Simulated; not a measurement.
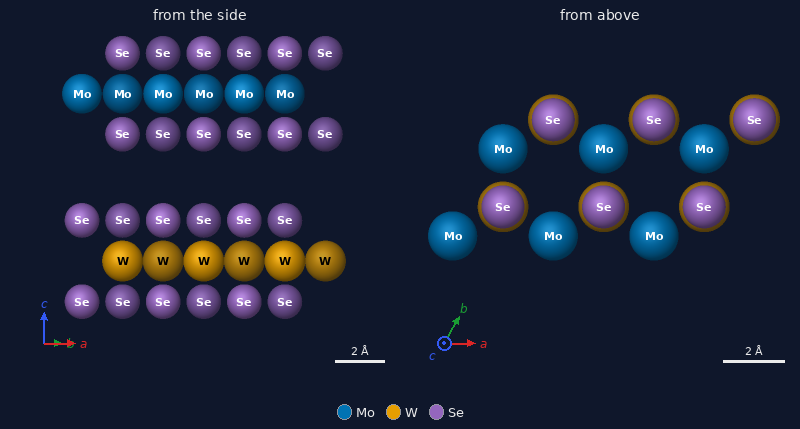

A spheres-only picture of a periodic slab, seen from the side and from above. The surface normal points up in side views; the vacuum is left out. 3×2 cells are drawn in the plane, with atoms at the edges repeated.

The cell holds 1 Mo, 1 W, 4 Se.

**Which atoms form the outer planes?**

The top face ends in Se, the bottom face in Se.

**What is the thickness of the slab?**

About 10 Å from the lowest to the highest atom.

**What layers make up the slab, from top to bottom?**

Six planes: Se / Mo / Se / Se / W / Se.

Its origin is a structure listed in the Materials Project. The picture shows the end point of a geometry optimisation with the program, DFT r2SCAN, scalar-relativistic, plane waves, PAW.

The r2SCAN cell relaxation behind this (6 atoms in its input) took 14 min on one thread of Arm Neoverse V1. The host was shared with other jobs. The program was a development build.
